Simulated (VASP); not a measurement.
## Energy of BiTeBr along an even scaling of the cell

System: BiTeBr (P3m1, 3 atoms in the cell).
Method: Kohn-Sham DFT of a periodic cell, PBE, VASP PAW PBE potentials, recommended, no spin polarisation (VASP 6.6.1).

The 7 runs differ only in the geometry, by an even scaling of the cell at fixed fractional positions. The structure derives from a Materials Project entry.

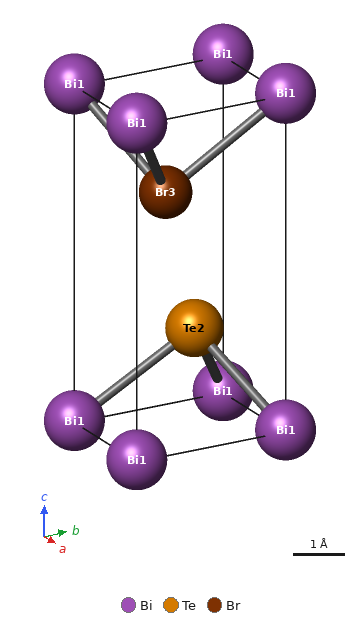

Figure 1. The structure of run 4 (ball-and-stick view of the cell of the calculation, seen slightly off an axis; atoms are numbered from 1 in the order of the input).

### INCAR of run 4
```
ALGO     = Normal         # electronic algorithm
EDIFF    = 1E-7           # SCF threshold, eV
ENCUT    = 520            # plane-wave cutoff, eV
GGA      = PE             # functional
ISIF     = 2              # what is computed and relaxed
ISMEAR   = -1             # smearing method
LASPH    = True           # aspherical terms in the spheres
LCHARG   = True           # write CHGCAR
LELF     = True           # ELF
LREAL    = False          # projectors in reciprocal space
LVHAR    = True         
LWAVE    = False          # write WAVECAR
NBANDS   = 21             # bands
NELM     = 80             # most SCF steps
PREC     = Accurate       # precision mode
SIGMA    = 0.05           # smearing width, eV
```

### KPOINTS of run 4
```
k-points
0
Gamma
  7 7 4
```

### POSCAR of run 4
```
BiTeBr
1.0
    4.3096251506      0.0000000000      0.0000000000
   -2.1548125753      3.7322448612      0.0000000000
    0.0000000000      0.0000000000      6.8077732200
Bi Te Br
1 1 1
Direct
    0.0000000000      0.0000000000      0.0061479500
    0.3333333333      0.6666666667      0.2609319900
    0.6666666667      0.3333333333      0.7329200600
```

Command:
```bash
cat potpaw_PBE.64/Bi_d/POTCAR potpaw_PBE.64/Te/POTCAR potpaw_PBE.64/Br/POTCAR > POTCAR
mpirun -np 1 vasp_std > vasp.out
```

Lattice vectors (Å) and fractional positions of run 4:
```
   4.309625    0.000000    0.000000
  -2.154813    3.732245    0.000000
   0.000000    0.000000    6.807773
Bi  0.000000  0.000000  0.006148
Te  0.333333  0.666667  0.260932
Br  0.666667  0.333333  0.732920
```

Run 6 has the same physical settings and fractional positions; its lattice vectors (Å) are:
```
   4.366337    0.000000    0.000000
  -2.183169    3.781359    0.000000
   0.000000    0.000000    6.897359
```

### Results, with one run withheld

| run | volume per atom (Å³) | free energy per atom, from the lowest run given (meV) | pressure (GPa) | gap on the mesh (eV) |
| --- | --- | --- | --- | --- |
| 1 | 34.310 | 35.02 | 3.92 | 1.28 |
| 2 | 35.040 | 19.58 | 2.82 | 1.28 |
| 3 | 35.770 | 8.92 | 1.83 | 1.28 |
| 4 | 36.500 | 2.54 | 0.94 | 1.28 |
| 5 | 37.230 | 0.00 | 0.14 | 1.28 |
| 6 | 37.960 | ? | ? | ? |
| 7 | 38.690 | 4.90 | −1.22 | 1.27 |

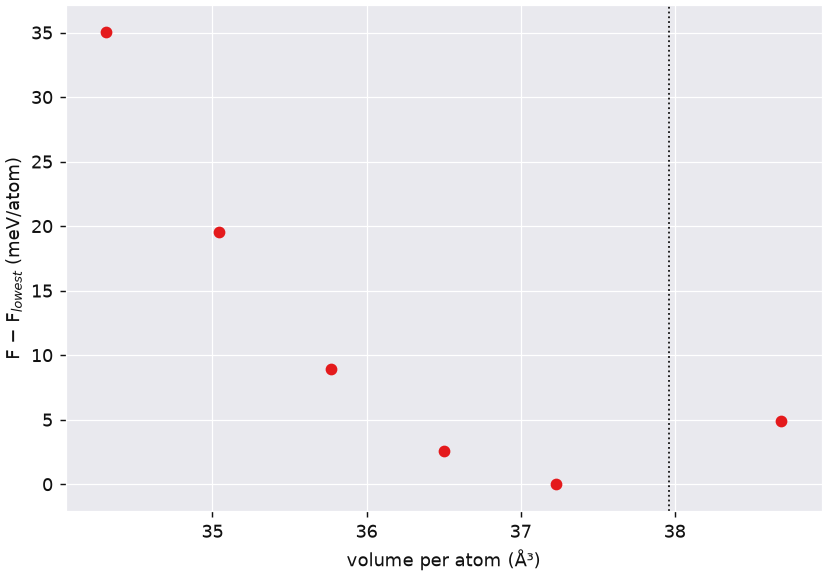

Figure 2. Free energy per atom of the runs given; the dotted line marks run 6.

Fit the runs given and predict run 6.

A cubic polynomial in V^(−2/3) (the Birch–Murnaghan form), fitted to the 6 runs given, misses them by under 0.01 meV per atom. With x = V^(−2/3) − 0.09137 Å⁻², it reads F = 4.6142 + 4855.1 x + 1.2618e+06 x² + 3.795e+06 x³ (meV per atom). At run 6 it gives 0.90 meV per atom, and the run itself gives 0.90. The slope of the fit gives a pressure −dF/dV of −0.55 GPa there, and the run prints −0.57 GPa. The fit has its minimum at 37.392 Å³ per atom, where V d²F/dV² gives 37.8 GPa. Cell shape and fractional positions are held, so this is the stiffness under even scaling; the relaxed bulk modulus wasn't computed and can be far lower in a crystal of layers, chains or molecules like this one.

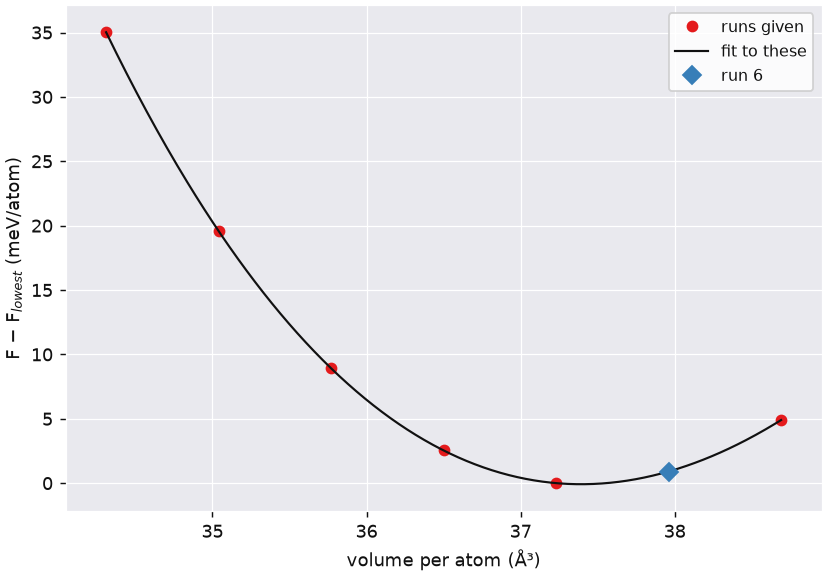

Figure 3. The fit and the withheld run.

### OSZICAR and lines of OUTCAR (run 6)
```
N       E                     dE             d eps       ncg     rms          rms(c)
DAV:   1     0.227211222955E+03    0.22721E+03   -0.12540E+04  1176   0.122E+03
DAV:   2     0.106719948536E+02   -0.21654E+03   -0.20797E+03  1358   0.310E+02
DAV:   3    -0.988330331783E+01   -0.20555E+02   -0.20304E+02  1445   0.104E+02
DAV:   4    -0.105129822891E+02   -0.62968E+00   -0.62907E+00  1386   0.212E+01
DAV:   5    -0.105385614344E+02   -0.25579E-01   -0.25577E-01  1771   0.406E+00    0.469E+00
DAV:   6    -0.101809106068E+02    0.35765E+00   -0.11303E+00  1376   0.561E+00    0.332E+00
DAV:   7    -0.101813151234E+02   -0.40452E-03   -0.25676E-01  1404   0.224E+00    0.141E+00
DAV:   8    -0.101831073873E+02   -0.17923E-02   -0.16856E-02  1376   0.867E-01    0.545E-01
DAV:   9    -0.101840743541E+02   -0.96697E-03   -0.32569E-03  1426   0.407E-01    0.116E-01
DAV:  10    -0.101841458122E+02   -0.71458E-04   -0.29348E-04  1691   0.969E-02    0.758E-02
DAV:  11    -0.101842154769E+02   -0.69665E-04   -0.11465E-04  1351   0.565E-02    0.206E-02
DAV:  12    -0.101842160347E+02   -0.55782E-06   -0.51498E-06  1773   0.161E-02    0.108E-02
DAV:  13    -0.101842163970E+02   -0.36221E-06   -0.26108E-06  1346   0.115E-02    0.171E-03
DAV:  14    -0.101842165087E+02   -0.11176E-06   -0.26647E-07  1421   0.291E-03    0.129E-03
DAV:  15    -0.101842165218E+02   -0.13046E-07   -0.18420E-08   878   0.839E-04
   1 F= -.10184217E+02 E0= -.10184216E+02  d E =-.899303E-07
[... from OUTCAR:]
  free energy    TOTEN  =       -10.18421652 eV
  energy without entropy =      -10.18421643  energy(sigma->0) =      -10.18421648
 E-fermi :   3.3117     XC(G=0):  -8.2920     alpha+bet : -8.4192
  free  energy   TOTEN  =       -10.1842165218 eV
  energy  without entropy=      -10.1842164318  energy(sigma->0) =      -10.18421648
```

Notes: Spin–orbit coupling is left out, which matters for Bi.

Wall-clock times with 3 atoms in the input: PBE equation of state (6 runs), 29 to 51 s each; PBE single point, 53 s. They ran on one MPI rank of Intel Xeon 6975P-C (Granite Rapids). The times give a sense of scale, and aren't a controlled comparison. The hosts were shared with other jobs, which can slow a run.
